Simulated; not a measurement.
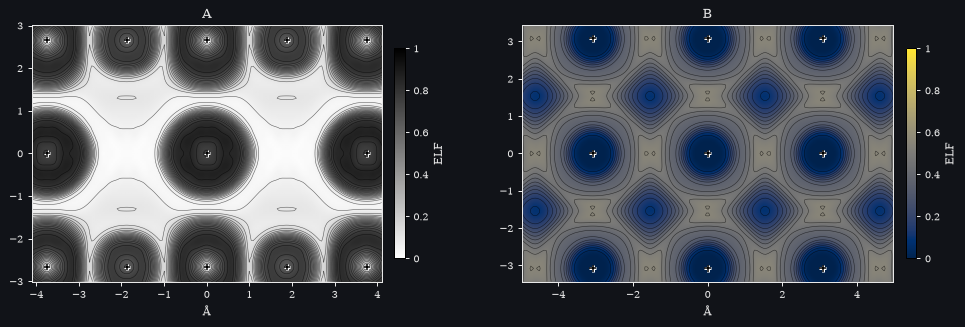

The ELF of 2 systems, each on a plane through atoms (crosses mark nuclei in the plane).

Theory: DFT PBEsol, scalar-relativistic, plane waves, PAW.

System 1: CaVO3, the (101̄) plane of the conventional cell. Space group Pm-3m; computed without spin polarisation.

```
Ca V O
1.0
     3.75425    0.00000    0.00000
     0.00000    3.75425    0.00000
     0.00000    0.00000    3.75425
Ca V O
1 1 3
Direct
  0.50000 0.50000 0.50000
  0.00000 0.00000 0.00000
  0.50000 0.00000 0.00000
  0.00000 0.50000 0.00000
  0.00000 0.00000 0.50000
```

System 2: Sb, the (001) plane of the conventional cell. Space group P4/mmm; changed on purpose from its base cell (strain -0.025 along x and y, +0.050 along z, atoms carried along); computed pressure about −4 GPa in this cell; computed without spin polarisation.

```
Sb
1.0
     3.08100    0.00000    0.00000
     0.00000    3.08100    0.00000
     0.00000    0.00000    3.31800
Sb
1
Direct
  0.00000 0.00000 0.00000
```

Match each panel to its system.

Answer. Panel A is system 1, CaVO3: the plane holds Ca, V and O. V–O (1.88 Å): the ELF peaks at about 0.80 in the valence shell of O, 0.6 Å from its nucleus, and is about 0.20 at the midpoint; no localised pair shows between them. Panel B is system 2, Sb: the plane holds Sb. Sb–Sb (3.08 Å): the ELF reaches about 0.55 near the midpoint.

Wall times: PBEsol single point, 11 s on one thread of Arm Neoverse V1; PBEsol cell relaxation (5 atoms), 25 s on one thread of Arm Neoverse V2. Launch command: `dft run input.yaml --threads 1 --pin off --max-ram 2560MiB --backend cpu --events-out ev --progress --plain --runs-dir out`. The times give a sense of scale, and aren't a controlled comparison. The hosts were shared with other jobs. The program was a development build.
